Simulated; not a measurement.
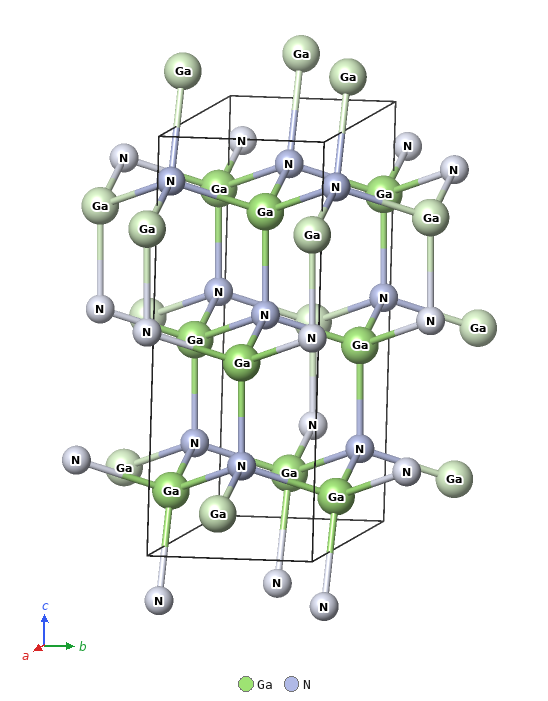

Crystal structure, ball-and-stick style, seen slightly off an axis. The outline marks the conventional unit cell. Bonded atoms from the next cells complete the picture, in fainter colours.

The cell is given by a = 5.57 Å, b = 3.22 Å, c = 7.93 Å, α = 90.00°, β = 96.72°, γ = 90.00°.

Sticks mark Ga–N up to 2.48 Å (cut-off distances).

**Find the formula by counting the atoms in the cell.**

GaN. The cell holds 6 Ga, 6 N, counting shared atoms by their share.

**Which Bravais lattice does it have?**

Base-centred monoclinic.

**Identify the space group.**

Cm (No. 8).

**Give the coordination environment of N.**

Each N has four Ga at about 2.0 to 2.2 Å.

**Describe the connectivity.**

The bonds build a three-dimensional framework.

It goes back to a structure listed in the Materials Project. The cell was then strained or its atoms displaced on purpose. A calculation with the program used it as input.

At this level of theory the run's own cell isn't at rest (force components up to 1.3 eV/Å), so its distances can differ from those at equilibrium, the more so the softer the solid.

Timing: the PBE single point behind this (6 atoms in its input) took 15 s of wall time on 2 threads of Arm Neoverse V2, with a peak memory of 0.58 GiB. The command was `dft run input.yaml --threads 2 --pin off --max-ram 5120MiB --backend cpu --events-out ev --progress --plain --runs-dir out`. The host was shared, and the program was a development build.
